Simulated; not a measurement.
# C$_{12}$F: single-point calculation (part 3 of 3)

Continued. System: C$_{12}$F (slab, 13 atoms in the cell). Method: DFT PBE+D3(BJ), scalar-relativistic, plane waves, PAW, PAW set soft_1, spin-polarised; cutoff 420 eV, 6×7×1 k-mesh, Gaussian smearing of 0.05 eV, collinear spins. The structure derives from an entry of the Crystallography Open Database.

Geometry of the input (Å; fractional positions):
```
4.9312  0.0000  0.0000
0.0000  4.0099  0.0000
0.0000  0.0000  21.5014
C  0.2500  0.3777  0.1860
C  0.7500  0.3777  0.1860
C  0.0000  0.4721  0.2140
C  0.5000  0.4721  0.2140
C  0.0000  0.6610  0.2701
C  0.5000  0.6610  0.2701
C  0.2500  0.7504  0.2976
C  0.7500  0.7504  0.2976
C  0.2500  0.9413  0.3569
C  0.7500  0.9413  0.3569
C  0.0000  0.0234  0.3814
C  0.5000  0.0234  0.3814
F  0.2500  0.6901  0.4977
```

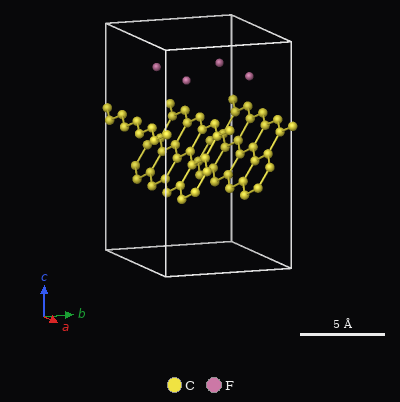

The structure (ball-and-stick view of the 2 × 2 repeat of the cell, with the vacuum cut short, seen slightly off an axis). An atom can appear more than once, as a periodic image.

```
SCF converged after 38 iterations
Magnetization: -3.9991 μB (25.5005 up, 29.4995 down)
Absolute magnetization: 5.6611 μB (∫|ρ↑−ρ↓|, with the PAW one-centre terms)
Spin contamination: 0.7141 ħ² per cell (⟨S²⟩ above its minimum at these occupations)
Per-site moments (μB) at R_I (Å): [(-0.4307291795478645, 0.5870614036352947), (-0.4307544796938444, 0.5870614036352947), (-0.0027103156807598543, 0.5870010535988128), (-0.002710315680759866, 0.5870010535988128), (-0.049529561377276224, 0.5832813709245128), (-0.04952956137727633, 0.5832813709245128), (-0.044705494033503074, 0.5832813709245128), (-0.04534576262442806, 0.5832813709245128), (0.0035813128067022685, 0.569489985270911), (0.0018116168410508783, 0.569489985270911), (-0.3812030559777085, 0.569489985270911), (-0.38120305597770904, 0.569489985270911), (0.6602507880286159, 1.2751743543454295)]
Free energy (F): -3805.683488 eV
Harris-Foulkes:  -3805.683488 eV  (|F-HF|=1.46e-8)
Internal energy: -3805.674118 eV  (E = F + TS)
E sigma→0 (E₀):  -3805.678803 eV
Entropy (-TS):   -0.009370 eV (-0.721 meV/atom)
Fermi energy:    -3.500442 eV
Dipole field:    D = -0.214209 V/Å  (p = -0.503295 e·Å, saw-weighted, corrected)
Work function:   Φ+ = 9.4265 eV   Φ− = 4.8206 eV
Levels:          The Fermi level and band energies are counted from a zero that moves with the ramp; work functions are not
--- Per-component energies (eV) ---
  E_band       = -645.140541
  E_kinetic    = 1234.413209
  E_local      = -24790.612650  (includes V_loc(G=0)·N_el)
  E_nonlocal   = 371.835511
  E_hartree    = 11745.044133
  E_xc         = -630.725292
  E_vxc        = -779.178211  (∫ρ·V_xc dr)
  E_paw        = -1403.649570  (= ΣΔE_a)
  E_vpaw       = -164.099225  (= ΣTr[D̂ρ^β])
  E_aug_tail   = 0.000874  (compensation charges beyond the density's cutoff)
  E_efield     = 0.053905  (sawtooth field / dipole correction)
  E_vefield    = -7.583923  (∫n·V_field dr)
  E_ewald      = 9669.298899
  E_disp       = -1.333137  (pairwise vdW)
  E_smearing   = -0.009370  (= −TS)
  E_closure    = -0.000000  (closes the sum)
  Σ components = -3805.683488   (vs F -3805.683488, Δ=0.00e0)
--- Forces (eV/Å), atoms counted from 1 ---
  atom   1  C      0.00000000     1.39765059     2.20167855
  atom   2  C      0.00000000     1.39360011     2.20460045
  atom   3  C     -0.00244657    -1.81588254    -3.03174083
  atom   4  C      0.00244657    -1.81588254    -3.03174083
  atom   5  C     -0.01623775     0.34748744     0.77400182
  atom   6  C      0.01623775     0.34748744     0.77400182
  atom   7  C      0.00000000     0.46373711     0.66770291
  atom   8  C      0.00000000     0.39217642     0.61436952
  atom   9  C      0.00000000    -0.30192742    -0.61716624
  atom  10  C      0.00000000    -0.27718551    -0.54573267
  atom  11  C      0.07562463    -0.10993673     0.22126665
  atom  12  C     -0.07562463    -0.10993673     0.22126665
  atom  13  F      0.00000000     0.08861738    -0.45243587
  max |Σ_I F_I| component: 7.19e-5 eV/Å
--- Band table (eV; the first three rows and the last of 32) ---
  k-point 0 ↑: bands = ["-23.6607", "-22.4308", "-20.6274", "-18.3554", "-18.2394", "-18.1363", "-16.3661", "-16.3293", "-14.5434", "-14.4666", "-13.7613", "-10.9723", "-10.4871", "-9.7211", "-9.6190", "-9.6031", "-8.5331", "-8.4862", "-7.1388", "-6.9922", "-5.9058", "-5.7028", "-5.3268", "-4.4748", "-4.4678", "-3.4245", "-3.2566", "-2.4580", "-2.3806", "-2.2810", "-2.0263", "-1.5497", "-1.4067", "-0.0773", "1.4554", "2.1170", "3.0447", "3.3378", "4.0938", "4.3494", "5.0173"]
  k-point 1 ↑: bands = ["-23.6595", "-22.3994", "-20.6229", "-18.3340", "-18.2613", "-18.1140", "-16.3617", "-16.3251", "-14.5582", "-14.4814", "-13.7783", "-10.9802", "-10.4965", "-10.0668", "-9.6267", "-9.5974", "-8.4855", "-8.4813", "-7.1423", "-6.8168", "-5.9286", "-5.8502", "-5.4813", "-4.4693", "-4.4626", "-3.3969", "-3.2584", "-2.5356", "-2.4852", "-2.3052", "-1.9763", "-1.3937", "-1.2440", "0.0669", "1.6128", "2.2586", "3.1978", "3.8185", "4.1402", "4.4044", "5.0630"]
  k-point 2 ↑: bands = ["-23.6568", "-22.3255", "-20.6158", "-18.3115", "-18.2844", "-18.0621", "-16.3532", "-16.3169", "-14.5919", "-14.5151", "-13.8157", "-10.9976", "-10.6041", "-10.5178", "-9.6349", "-9.5845", "-8.5794", "-8.4842", "-7.1501", "-6.4732", "-6.1440", "-5.9789", "-5.7839", "-4.4570", "-4.4485", "-3.3243", "-3.2654", "-2.7158", "-2.6876", "-2.3305", "-1.9052", "-1.1221", "-0.9493", "0.4149", "2.0960", "3.0222", "3.5232", "4.1716", "4.3075", "4.9982", "5.3791"]
  k-point 15 ↓: bands = ["-22.4365", "-21.4338", "-21.4274", "-20.0470", "-20.0314", "-17.9054", "-17.8946", "-14.1286", "-14.1241", "-12.7860", "-12.7829", "-12.2809", "-12.2738", "-10.6696", "-10.6667", "-10.0733", "-10.0607", "-9.7752", "-9.7662", "-7.8668", "-7.8512", "-5.9399", "-5.9396", "-5.5164", "-5.5125", "-4.9741", "-4.9378", "-3.9424", "-3.9326", "-3.5368", "-1.2389", "-1.2308", "1.4678", "1.4740", "3.5846", "3.5858", "3.8398", "3.8450", "4.7066", "4.7078", "5.4552"]
--- Löwdin populations: 13 sites ---
  site symbol       q [e]    m [muB]
     0      C      3.9209    -1.2195
     1      C      3.9208    -1.2195
     2      C      3.9863     0.1005
     3      C      3.9863     0.1005
     4      C      3.9641    -0.1018
     5      C      3.9641    -0.1018
     6      C      3.9442    -0.0889
     7      C      3.9444    -0.0903
     8      C      3.9690     0.0916
     9      C      3.9779     0.0893
    10      C      3.8013    -1.0911
    11      C      3.8013    -1.0911
    12      F      7.2567     0.6747
  spilling = 0.010231 (of n_electrons = 55.000000)
```

File populations.tsv:
```
# site	symbol	l	j	q_up	q_dn
# orbitals = lowdin
# n_electrons = 55.000000
# spilling = 0.010231
0	C	0_2S	-	0.439120	0.636348
0	C	1_2P	-	0.911589	1.933815
1	C	0_2S	-	0.439179	0.636352
1	C	1_2P	-	0.911483	1.933774
2	C	0_2S	-	0.456356	0.447528
2	C	1_2P	-	1.587029	1.495339
3	C	0_2S	-	0.456356	0.447528
3	C	1_2P	-	1.587029	1.495339
4	C	0_2S	-	0.440097	0.457432
4	C	1_2P	-	1.491060	1.575531
5	C	0_2S	-	0.440097	0.457432
5	C	1_2P	-	1.491060	1.575531
6	C	0_2S	-	0.447725	0.470120
6	C	1_2P	-	1.479923	1.546468
7	C	0_2S	-	0.447543	0.470346
7	C	1_2P	-	1.479525	1.547018
8	C	0_2S	-	0.451209	0.440035
8	C	1_2P	-	1.579075	1.498646
9	C	0_2S	-	0.451306	0.440511
9	C	1_2P	-	1.582323	1.503797
10	C	0_2S	-	0.427652	0.599322
10	C	1_2P	-	0.927478	1.846870
11	C	0_2S	-	0.427652	0.599322
11	C	1_2P	-	0.927478	1.846870
12	F	0_2S	-	0.999083	0.999252
12	F	1_2P	-	2.966621	2.291750
```

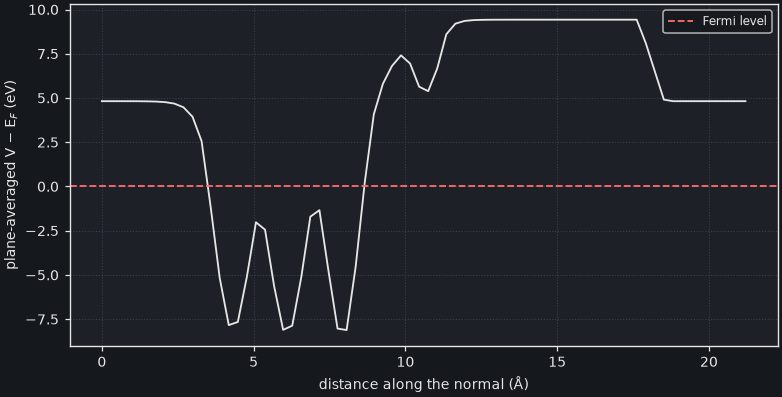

Plane average of the electrostatic potential energy of an electron across the cell, from the Fermi level. The vacuum level lies 9.43 eV above the Fermi level on the upper side and 4.82 eV on the lower.

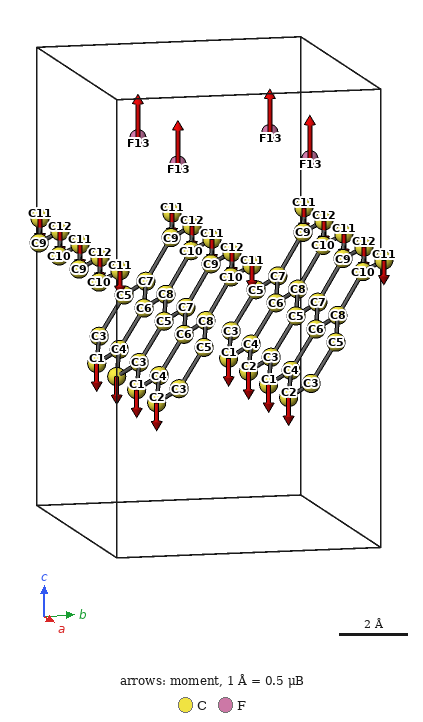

Magnetic moments of the sites as red arrows (ball-and-stick view of the 2 × 2 repeat of the cell, with the vacuum cut short, seen slightly off an axis; atoms are numbered from 1 in the order of the input); small moments hardly show. The run is collinear, so the axis drawn is arbitrary. Site moments: F13 (0.66 μB); C1, C2 (−0.43 μB); C11, C12 (−0.38 μB). They are counted near the atoms and needn't add up to the moment of the cell.

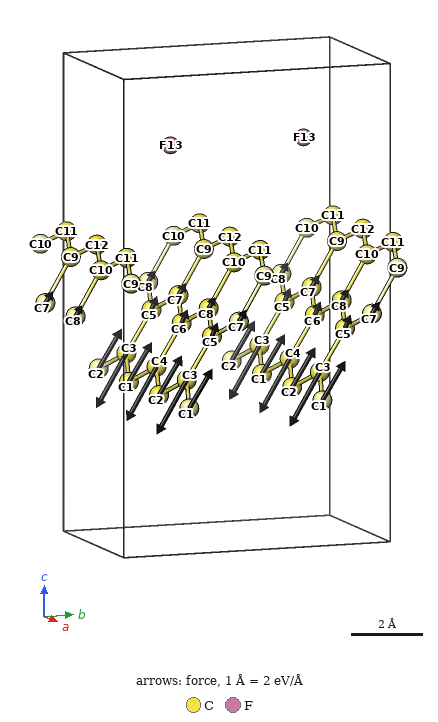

Forces on the atoms as black arrows (ball-and-stick view of the 1 × 2 repeat of the cell, with the vacuum cut short, seen slightly off an axis; neighbours outside the cell are drawn fainter; atoms are numbered from 1 in the order of the input). The largest act on C3, C4 (3.53 eV/Å); C1, C2 (2.61 eV/Å). The geometry is not a stationary point of this energy.

Summary:

```json
{"quantity": "outcome", "value": "converged"}
{"quantity": "electrons treated", "value": "55"}
{"quantity": "free energy", "value": "−3805.6835 eV"}
{"quantity": "work function, top face", "value": "9.43 eV"}
{"quantity": "work function, bottom face", "value": "4.82 eV"}
{"quantity": "Fermi energy", "value": "−3.500 eV"}
{"quantity": "gap on the k-point mesh", "value": "none (metallic)"}
{"quantity": "net moment of the cell", "value": "−4.00 μB"}
{"quantity": "integrated absolute moment", "value": "5.66 μB"}
{"quantity": "work function (upper face)", "value": "9.43 eV"}
{"quantity": "largest force (length of the vector)", "value": "3.534 eV/Å"}
{"quantity": "wall time", "value": "33 s (CPU time 64 s)"}
{"quantity": "peak memory", "value": "0.86 GiB"}
```

Hardware used: 2 threads of Intel Xeon 6975P-C (Granite Rapids). The host was shared, and the program was a development build.
